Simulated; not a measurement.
AlIr: several calculations on one system

## 1. Relaxation

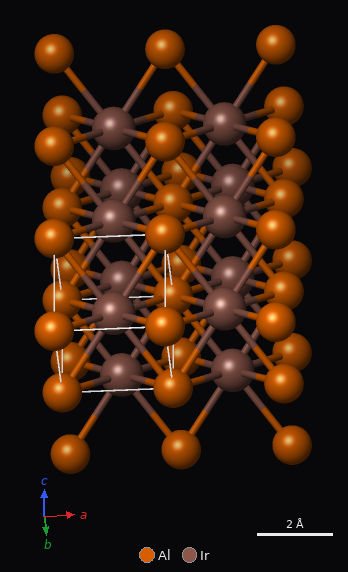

This is the input geometry for a relaxation of solid AlIr (set up in Pm-3m). A ball-and-stick model of the cell of the calculation, repeated 2 × 2 × 3 with one cell outlined, seen from a free direction.

Theory: DFT PBE, scalar-relativistic, plane waves, PAW.

The input:
```yaml
crystal:
  lattice:
    - [2.99455485, 0.0, 0.0]
    - [0.0, 2.99455485, 0.0]
    - [0.0, 0.0, 2.99455485]
  atoms:
    - { symbol: Al, position: [0.0, 0.0, 0.0] }
    - { symbol: Ir, position: [0.5, 0.5, 0.5] }
basis:
  ecutwfc: 420
kpoints:
  mp_grid: { grid: [14, 14, 14] }
hamiltonian:
  xc: pbe
scf:
  occupations: { method: gaussian, width: 0.1 }
output:
  forces: true
  stress: true
  eigenvalues: true
relax:
  adjacent_minimum: "off"
  f_tol: 0.005
  max_steps: 80
  cell: { stress_tol: 0.05 }
```

> What does the optimiser find from here?

Over 3 accepted moves (4 points after the start) the energy falls by 4.4 meV per atom. All forces vanish by symmetry, so only the cell relaxes. The pressure goes from 5.08 to 0.00 GPa. The SCF was repeated once at an unchanged geometry on a basis and grid sized afresh for the cell, which shifted the energy by 0.1 meV per atom at most. No atom moves by more than 0.005 Å relative to the cell. The drawn cell changes as follows: a = b = c 2.995 → 3.016 Å (+0.7 %); the volume changes by +2.1 %. Among the contacts that change: Al1–Ir2 2.593 → 2.612 Å. The space group stays Pm-3m (No. 221).

History of the run:

```tsv
step	E − E(0), meV/atom	pressure, GPa	volume, Å³/atom	note
0	0.00	5.08	13.427	
1	-3.43	-2.08	13.840	
2	-4.32	-0.08	13.717	
3	-4.32	0.00	13.712	
4	-4.45	0.00	13.712	same geometry, new basis
```

## 2. A change

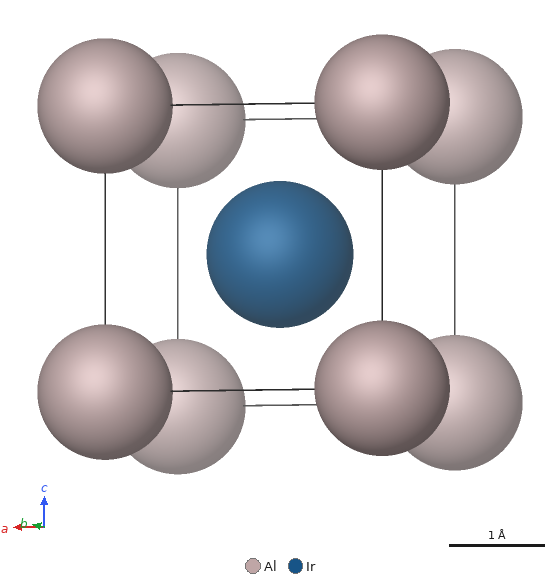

Reference structure: a crystal of AlIr (set up in Pm-3m). A spheres-only model of the cell of the calculation, seen from a free direction.

The calculation used DFT PBE, scalar-relativistic, plane waves, PAW. Set-up: plane-wave cutoff 420 eV; k-point mesh 14 × 14 × 14; occupations gaussian; smearing width 0.1 eV; no spin polarisation.

The variant: The crystal is put under a hydrostatic pressure of 40 GPa. Cell and atoms are relaxed at that pressure.

What is the effect?

Energy change: +185 meV per atom. The pressure goes from 0.0 to 40.0 GPa. The drawn cell changes as follows: a = b = c 3.016 → 2.888 Å (−4.2 %); the volume changes by −12.2 %. No atom moves by more than 0.005 Å relative to the cell. Near-neighbour distances before and after: Al–Ir 2.612 → 2.501 Å. The space group stays Pm-3m (No. 221).

The changed structure in the same view:

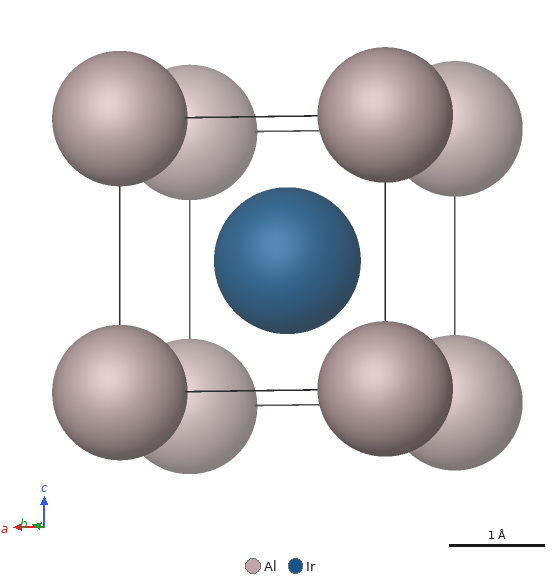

## 3. Series

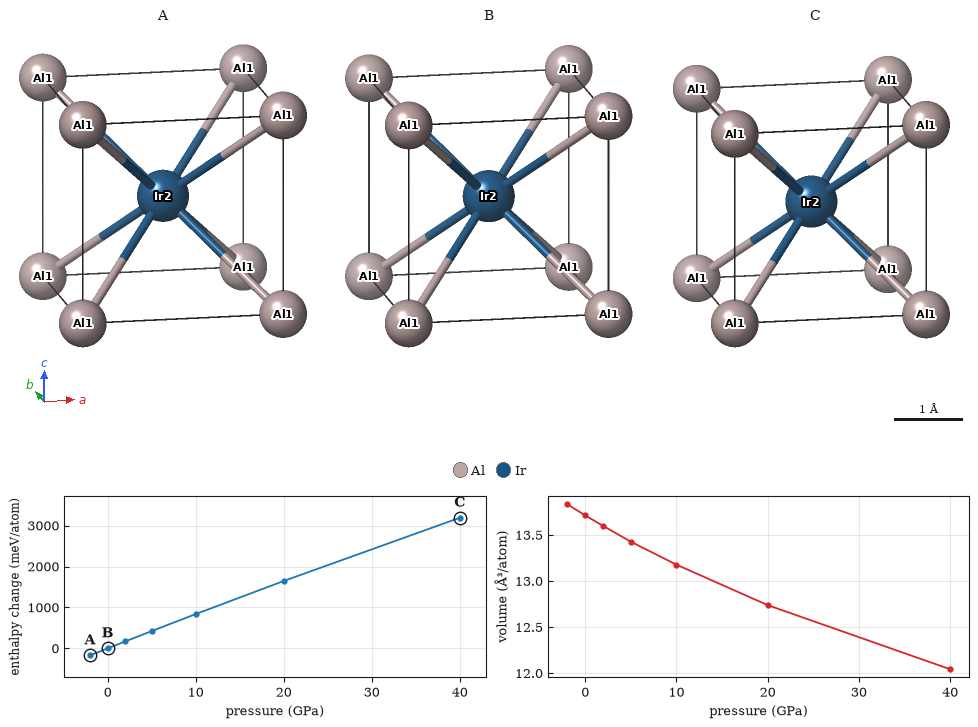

Members of a series of calculations on a crystal of AlIr (set up in Pm-3m), marked on the first curve. The picture is a ball-and-stick view of the cell of the calculation, seen slightly off an axis.

All numbers below come from DFT PBE, scalar-relativistic, plane waves, PAW. Settings: plane-wave cutoff 420 eV; k-point mesh 14 × 14 × 14; occupations gaussian; smearing width 0.1 eV; no spin polarisation.

### Describe the series.

The structure is relaxed at several pressures. A (pressure −2.0 GPa): enthalpy change −172 meV/atom, volume 13.84 Å³ per atom. B (pressure 0.0 GPa): enthalpy change 0.0 meV/atom, volume 13.71 Å³ per atom. C (pressure 40.0 GPa): enthalpy change 3192 meV/atom, volume 12.04 Å³ per atom. The rest compares A with C. Cell: a = b = c 3.025 → 2.888 Å (−4.5 %). Volume −13.0 %. Near-neighbour distances before and after: Al–Ir 2.619 → 2.501 Å.

Run times: 7 of the runs behind this (inputs of 2 atoms) took 6 to 20 s of wall time each (median 16 s), on 1 to 2 threads of Intel Xeon Platinum 8559C (Emerald Rapids), where recorded. Of these: PBE cell relaxation, 6 s on 2 threads. Some hosts were shared, so the times are rough. The program was a development build.
